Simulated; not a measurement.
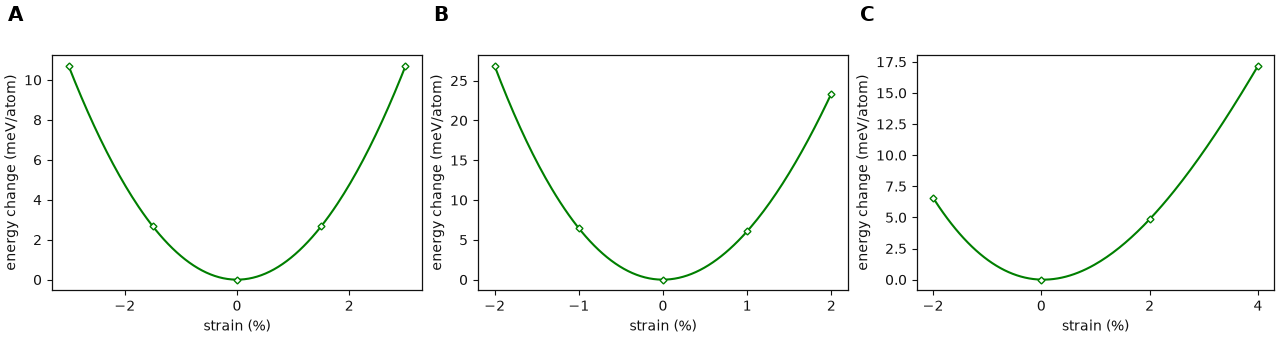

Each panel shows the energy change against strain for one of these solids: GePt₃, C2/m (No. 12), 15.7 Å³/atom, strain kind biaxial ab; MoP₄, C2/c (No. 15), 16.4 Å³/atom, strain kind isotropic; Si₂N₂O, Cmc2_1 (No. 36), 12.2 Å³/atom, strain kind clamped c.

Calculation: energy, stress and cell of a relaxed crystal along a series of strains, atoms and what the cell freedom names relaxed within the symmetry; stress is positive in compression; plane waves with PAW datasets, Γ-centred k mesh; energies extrapolated to zero smearing. Level: PBE, no spin polarisation.

Match the panels to the solids.

Answer. A is Si₂N₂O (energy change from 0.00 meV/atom to 10.70 meV/atom); B is MoP₄ (energy change from 0.00 meV/atom to 26.85 meV/atom); C is GePt₃ (energy change from 0.00 meV/atom to 17.17 meV/atom).

Time and hardware: 14 timed runs behind this (inputs of 8 to 10 atoms) needed 20 s to 8 min of wall time each (median 2.7 min), on 2 threads of various AMD EPYC and Intel Xeon processors. The hosts were shared, so the times are rough. The program was a development build.
